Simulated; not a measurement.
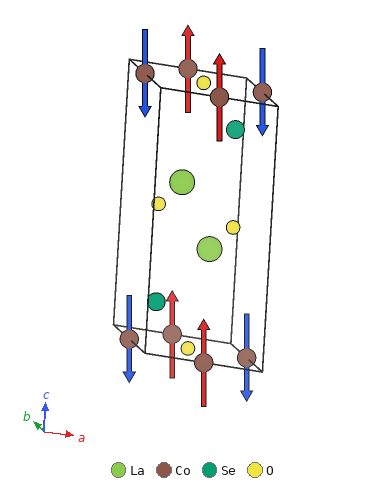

The structure above is drawn in spheres-only style and viewed slightly off an axis. One cell (the run's own, in a reduced setting) is framed, with atoms on its boundary repeated. Arrows are the site magnetic moments above 0.25 μB (those induced on non-metal atoms are left out); longer means larger, and red and blue are up and down (without spin-orbit coupling the axis itself is arbitrary).

This is the lowest state found for La₂Co₂Se₂O₃. Setup: unnamed code, DFT, PAW plane waves, PBE+U; a basis cut at 420 eV, k-points about 0.36 Å⁻¹ apart, Fermi-Dirac smearing of 0.1 eV, U_eff = 1.97 eV on Co d, collinear spins.

Describe the spin arrangement.

Answer. Antiferromagnetic (within this cell). Site moments: 1 Co +2.4 μB and 1 Co −2.4 μB. The net spin moment of the whole cell is 0.0 μB.

Provenance: a structure as deposited in the Crystallography Open Database, scaled to 102.6 % of the listed volume; not relaxed. The program was used for an electronic-structure calculation on it.

Timing: the run behind this (9 atoms in its input) needed 2.5 min (wall time) on 2 threads (processor not recorded). The program was a development build.
